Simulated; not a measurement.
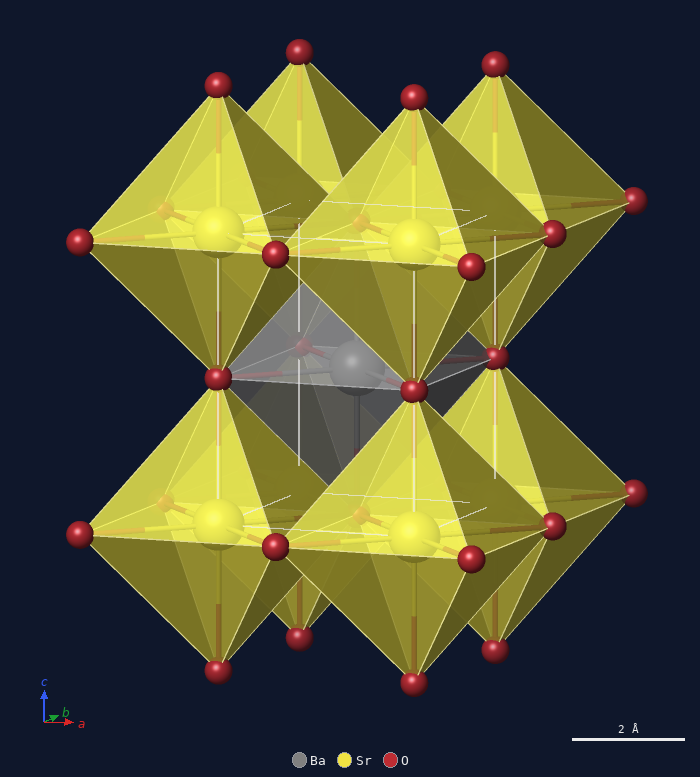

Structure drawing (polyhedral), viewed slightly off an axis. The conventional unit cell is outlined; an atom on or near a face, edge or corner is repeated at each equivalent position. Some atoms of the next cells are drawn as well. Cell: a = 3.784 Å, b = 3.994 Å, c = 5.331 Å, α = 90.00°, β = 90.00°, γ = 90.00°.

Describe the arrangement of the atoms.

Formula: BaSrO2. The symmetry is that of Pmmm (No. 47), on a primitive orthorhombic lattice. The cell holds 4 atoms (1 Ba, 1 Sr, 2 O), Z = 1. The polyhedra are BaO6 octahedra and SrO6 octahedra; they share corners and edges. Each Ba has six O in an octahedral arrangement at about 2.7 to 2.8 Å. Sr is coordinated by six O in an octahedral arrangement at about 2.7 to 2.8 Å. O takes two kinds of site: 1f with four Sr and two Ba in an octahedral arrangement (about 2.8 Å to Sr, 2.7 Å to Ba); 1c with four Ba and two Sr in an octahedral arrangement (about 2.8 Å to Ba, 2.7 Å to Sr). The bonds build a three-dimensional framework.

Provenance: a structure listed in the Materials Project. Later steps of the study changed the cell or its atoms. It was run through an electronic-structure code as a DFT input.

The run behind this (4 atoms in its input, 3 SCF iterations) took 22 s on one thread of Arm Neoverse V1, with a peak memory of 0.41 GiB. Command: `dft run input.yaml --threads 1 --pin off --max-ram 2560MiB --backend cpu --events-out ev --progress --plain --runs-dir out`. The host was shared, and the program was a development build.
